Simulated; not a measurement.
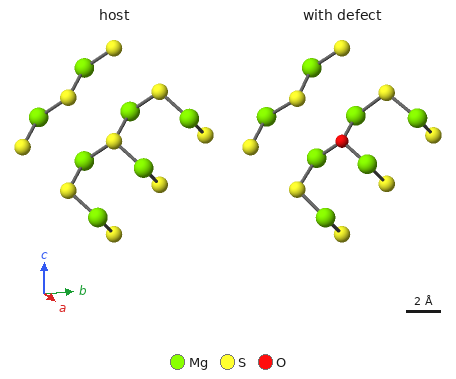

Left: perfect MgS. Right: the same region with one point defect, after relaxing the atoms in a supercell of 32 sites. The picture is a ball-and-stick view of the atoms within 6.0 Å of one point, in a slice 3.4 Å thick across the line of sight, seen slightly off an axis.

The calculation used DFT PBE, scalar-relativistic, plane waves, PAW. (plane-wave cutoff 420 eV; k-point mesh 2 × 2 × 2; occupations gaussian; smearing width 0.01 eV; mesh shifted by (0.5, 0.5, 0.5); no spin polarisation) The cell is small and the k-mesh coarse, so the numbers are rough. The axes drawn are those of the host's conventional cell.

Q: Which defect is it?

A: A sulfur atom is replaced by oxygen.

The charge state of the cell is 0.

Q: How does the lattice respond?

A: In the host the S atom has 4 Mg at 2.47 Å; the O atom ends with 4 Mg at 2.11 Å. Of the host's atoms, a magnesium atom moves furthest from its site, by 0.35 Å. Relaxing the atoms from the host's sites lowers the energy by 1.39 eV. At a tolerance of 0.02 Å the relaxed supercell has space group I-43m.

Wall times with 32 atoms in the input, where recorded: PBE single point, 11 s; PBE relaxation, 76 s. They ran on 4 threads of Arm Neoverse V1. Each time covers all that its run computed. The machines were shared, so the times are rough. The program was a development build.
